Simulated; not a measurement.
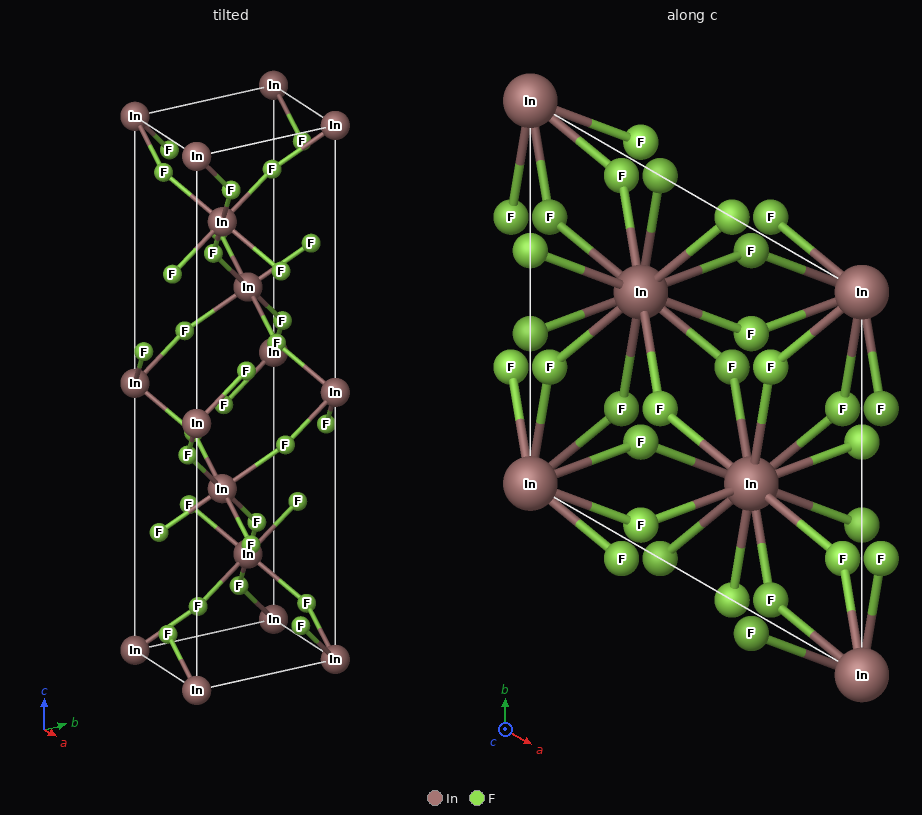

Ball-and-stick drawing of the structure, looking slightly off an axis and along the c axis. One conventional unit cell is outlined, and atoms on its boundary appear in each equivalent place. Cell: a = 5.43 Å, b = 5.43 Å, c = 14.42 Å, α = 90.00°, β = 90.00°, γ = 120.00°.

Provenance: a structure as deposited in the Crystallography Open Database, scaled to 100.9 % of the listed volume; not relaxed. A calculation with the program used it as input.

Notes on the structure:

Formula: InF3. The symmetry is that of R-3c (No. 167), on a rhombohedral (trigonal R) lattice. One cell contains 6 In, 18 F, 24 atoms in all. Each In atom has six F in an octahedral arrangement at about 2.1 Å around it. The coordination shell of F holds two In in a bent arrangement at about 2.1 Å. The bonds build a three-dimensional framework.

Run with an electronic-structure code, DFT, PAW plane waves, r2SCAN and these settings: E_cut = 500 eV, k-points about 0.23 Å⁻¹ apart, cold smearing of 0.19 eV, no spin polarisation.

Classify it as metallic or gapped, with the value.

An insulator at this level, with a gap of 5.25 eV on the k-mesh.

List the Bader charges.

In +2.26 e; F -0.75 e.

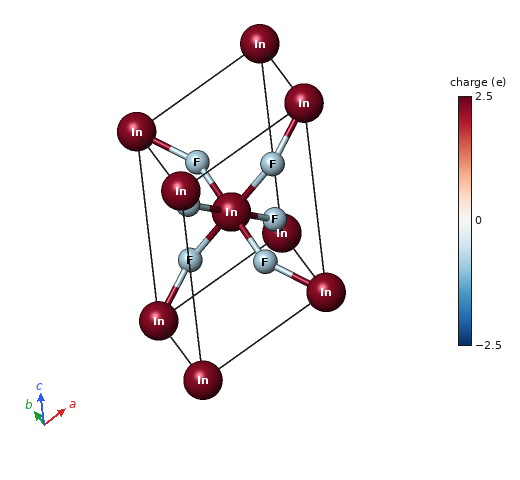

The atoms coloured by those charges. The run's cell of 8 atoms is drawn in a reduced setting, so axes and origin can differ from the first picture.

Are forces and stress small enough to call this relaxed?

No. The largest force is 0.15 eV/Å, on F. The pressure is 2.3 GPa, so the cell would expand.

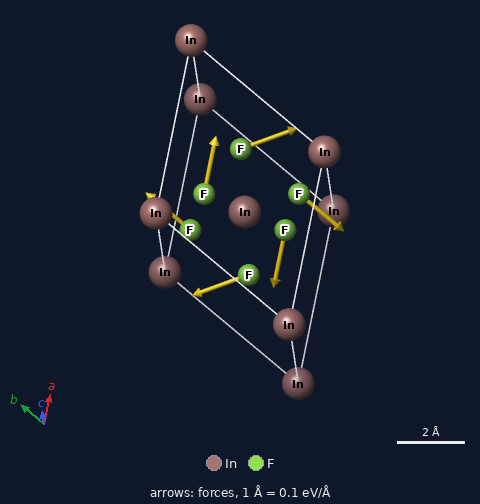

The forces as arrows. The run's cell of 8 atoms is drawn in a reduced setting, so axes and origin can differ from the first picture.

Cost: the run behind this (8 atoms in its input) took 2.1 min (wall time) on one thread (processor not recorded). The program was a development build.
